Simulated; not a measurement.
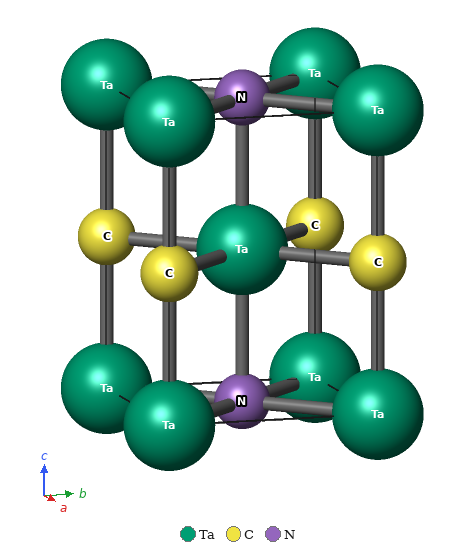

Crystal structure, ball-and-stick style, seen slightly off an axis. One conventional unit cell is framed, with atoms on its boundary repeated.

The box has a = 3.14 Å, b = 3.14 Å, c = 4.45 Å, α = 90.00°, β = 90.00°, γ = 90.00°.

The composition is Ta$_{2}$CN.

### Space group?

P4/mmm (No. 123), with Ta on 1a, Ta on 1d, C on 1b and N on 1c.

### How do the bonded atoms link up through the crystal?

The bonds build a three-dimensional framework.

Origin of the cell: a structure listed in the Materials Project. Atoms and cell were optimised with DFT PBE, scalar-relativistic, plane waves, PAW.

The PBE cell relaxation behind this (4 atoms in its input) took 45 s of wall time on one thread of Intel Xeon Platinum 8259CL (Skylake/Cascade Lake). The host was shared, and the program was a development build.
